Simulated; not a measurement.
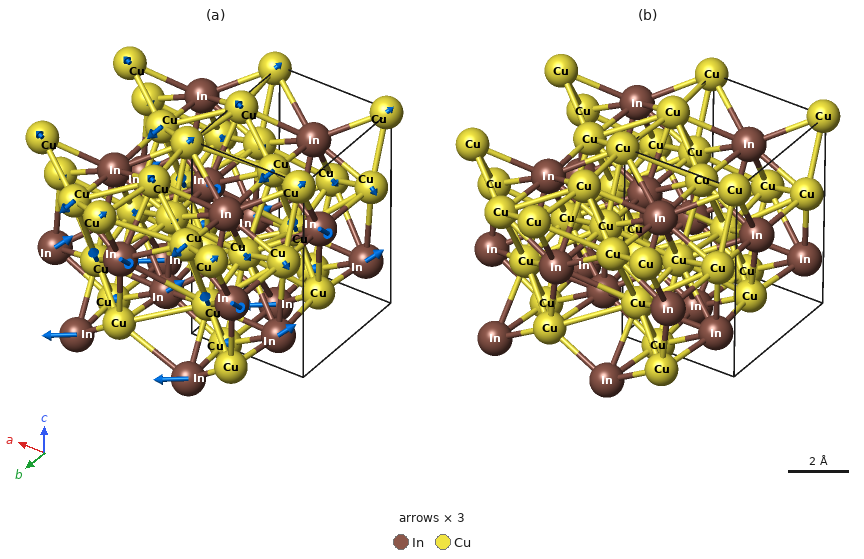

The structure of a crystal of InCu2 (set up in P1) (coarse preliminary run) before (left) and after (right) a relaxation, at one scale. The blue arrows give the displacements (the part carried along by the change of the cell is left out), magnified 3 times.

Style: ball-and-stick. Shown: the cell of the calculation, repeated 2 × 2 × 1 with one cell outlined, from a free direction.

Computed with an electronic-structure code, DFT PBE, scalar-relativistic, plane waves, PAW. Settings: plane-wave cutoff 420 eV; k-point mesh 6 × 4 × 4; occupations gaussian; smearing width 0.2 eV; no spin polarisation; cell and atoms relaxed; force threshold 0.025 eV/Å; at most 60 steps.

What changed between the two?

The run was cut off at its time limit before it had confirmed the relaxation, so the last structure need not be the relaxed one. The largest move relative to the cell is that of an In atom, 0.39 Å along [2 1 0]. Largest moves by element: In 0.39 Å, Cu 0.27 Å. Cell: a unchanged at 4.574 Å, b 5.232 → 5.277 Å (+0.9 %), c 7.771 → 7.634 Å (−1.8 %), α 90.9° → 90.0°, β 90.2° → 92.3°, γ 91.3° → 90.9°. Volume −1.0 %. Near-neighbour distances that change, for instance: Cu–In 3.449 → 3.031 Å, Cu–In 3.336 → 2.921 Å, Cu–Cu 3.379 → 2.978 Å, Cu–In 3.027 → 2.665 Å. The space group stays P1 (No. 1). After 2 geometry steps the energy has fallen by 200 meV per atom. Largest force component: 3.9 eV/Å at the start, 0.6 eV/Å at the end. The pressure goes from 8.41 to 2.04 GPa. Cost: 9.3 min on 1 thread of Intel(R) Xeon(R) Processor @ 2.70GHz, with other jobs on the host, peak memory 1.1 GiB.
